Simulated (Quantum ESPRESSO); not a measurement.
## N: 7 runs along one coordinate

System: N (P2₁3, 8 atoms in the cell).
Method: Kohn-Sham DFT of a periodic cell, LDA, GBRV 1.5 LDA, no spin polarisation (Quantum ESPRESSO 7.5).

The 7 runs differ only in the geometry, by an even scaling of the cell at fixed fractional positions. The structure derives from a Materials Project entry.

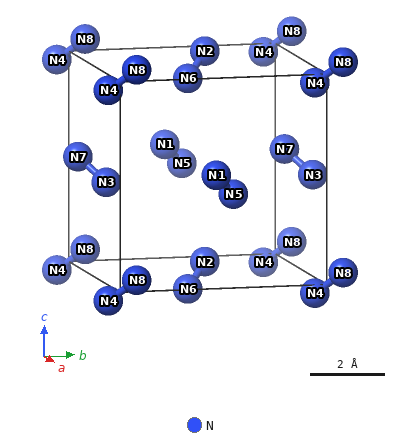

Figure 1. The structure of run 4 (ball-and-stick view of the cell of the calculation, seen slightly off an axis; atoms are numbered from 1 in the order of the input). An atom can appear more than once, as a periodic image.

**Input of run 4**
```
&CONTROL
  calculation = 'scf'
  prefix = 'pwscf'
  outdir = './tmp'
  pseudo_dir = './pseudo'
  tstress = .true.
  disk_io = 'nowf'
/
&SYSTEM
  ibrav = 0
  nat = 8
  ntyp = 1
  ecutwfc = 45
  ecutrho = 360
  nbnd = 28
  occupations = 'smearing'
  smearing = 'fd'
  degauss = 0.00367493
/
&ELECTRONS
  conv_thr = 1.6d-09
  electron_maxstep = 120
  mixing_beta = 0.5
/
ATOMIC_SPECIES
N     14.0070 n_lda_v1.2.uspp.F.UPF
CELL_PARAMETERS angstrom
   5.8151017200    0.0000000000    0.0000000000
   0.0000000000    5.8151017200    0.0000000000
   0.0000000000    0.0000000000    5.8151017200
ATOMIC_POSITIONS crystal
N      0.0458611400    0.4541388600    0.5458611400
N      0.4541388600    0.5458611400    0.0458611400
N      0.5458611400    0.0458611400    0.4541388600
N      0.9541388600    0.9541388600    0.9541388600
N      0.9360985600    0.5639014400    0.4360985600
N      0.5639014400    0.4360985600    0.9360985600
N      0.4360985600    0.9360985600    0.5639014400
N      0.0639014400    0.0639014400    0.0639014400
K_POINTS automatic
5 5 5 0 0 0
```

Command:
```bash
OMP_NUM_THREADS=1 mpirun -n 2 pw.x -nk 2 -in pw.in > pw.out
```

Run 2 differs from it as follows:
```diff
-   5.8151017200    0.0000000000    0.0000000000
-   0.0000000000    5.8151017200    0.0000000000
-   0.0000000000    0.0000000000    5.8151017200
+   5.7365096301    0.0000000000    0.0000000000
+   0.0000000000    5.7365096301    0.0000000000
+   0.0000000000    0.0000000000    5.7365096301
```

**Results, with one run withheld**

| run | volume per atom (Å³) | free energy per atom, from the lowest run given (meV) | pressure (GPa) | gap on the mesh (eV) |
| --- | --- | --- | --- | --- |
| 1 | 23.105 | 9.19 | 3.01 | 7.44 |
| 2 | 23.597 | ? | ? | ? |
| 3 | 24.088 | 0.00 | −0.07 | 7.33 |
| 4 | 24.580 | 2.05 | −1.39 | 7.28 |
| 5 | 25.072 | 7.98 | −2.59 | 7.23 |
| 6 | 25.563 | 17.44 | −3.69 | 7.17 |
| 7 | 26.055 | 30.07 | −4.67 | 7.12 |

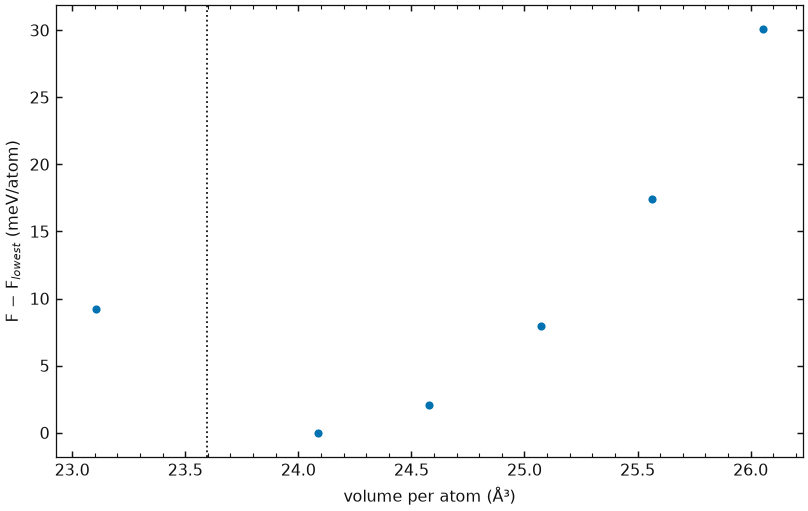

Figure 2. Free energy per atom of the runs given; the dotted line marks run 2.

Estimate the energy of run 2 from the others.

A cubic polynomial in V^(−2/3) (the Birch–Murnaghan form), fitted to the 6 runs given, misses them by at most 0.01 meV per atom. With x = V^(−2/3) − 0.11787 Å⁻², it reads F = 3.2708 − 3249 x + 8.0698e+05 x² − 4.7665e+05 x³ (meV per atom). At run 2 it gives 2.22 meV per atom, and the run itself gives 2.25. The slope of the fit gives a pressure −dF/dV of 1.47 GPa there, and the run prints 1.40 GPa. The two needn't agree exactly: the fit is approximate, and the printed stress is taken on a finite basis. The fit has its minimum at 24.090 Å³ per atom, where V d²F/dV² gives 68.3 GPa. Cell shape and fractional positions are held, so this is the stiffness under even scaling; the relaxed bulk modulus wasn't computed and can be far lower in a crystal of layers, chains or molecules like this one. The gap on the mesh goes, without turning, from 7.44 eV in run 1 to 7.12 eV in run 7; run 2 has 7.39 eV. These are gaps of this functional on this mesh, which can miss the band edges; they aren't the measured gap.

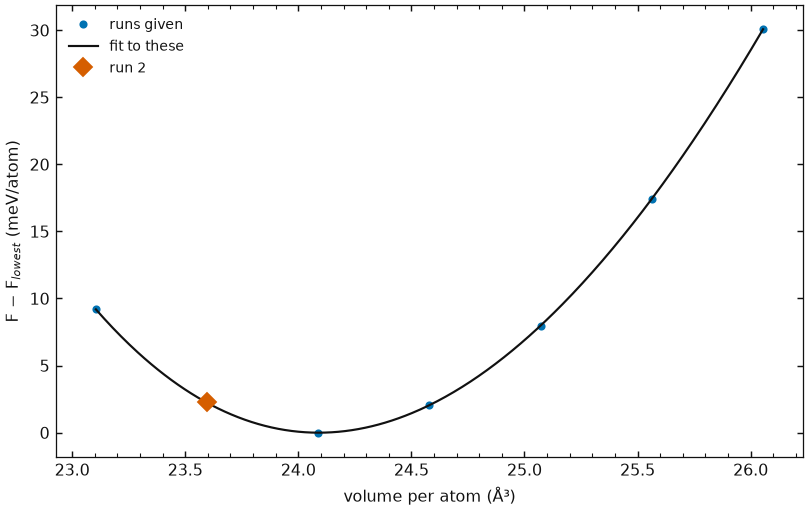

Figure 3. The fit and the withheld run.

**Some lines of the output (run 2)**
```
[...]
     number of k points=    11  Fermi-Dirac smearing, width (Ry)=  0.0037
     total energy              =    -160.99022887 Ry
     total energy              =    -161.02850714 Ry
     total energy              =    -161.03175765 Ry
     total energy              =    -161.03212373 Ry
     total energy              =    -161.03214449 Ry
     total energy              =    -161.03215019 Ry
     total energy              =    -161.03215024 Ry
     total energy              =    -161.03215026 Ry
     the Fermi energy is    -3.9673 ev
!    total energy              =    -161.03215026 Ry
     The total energy is F=E-TS. E is the sum of the following terms:
     Computing stress (Cartesian axis) and pressure
          total   stress  (Ry/bohr**3)                   (kbar)     P=       13.96
```

Run times: 7 timed runs behind this (LDA single point; inputs of 8 atoms) needed 15 to 16 s of wall time each (median 16 s), on 2 MPI ranks of Intel Xeon Platinum 8488C (Sapphire Rapids). The hosts were shared, so the times are rough.
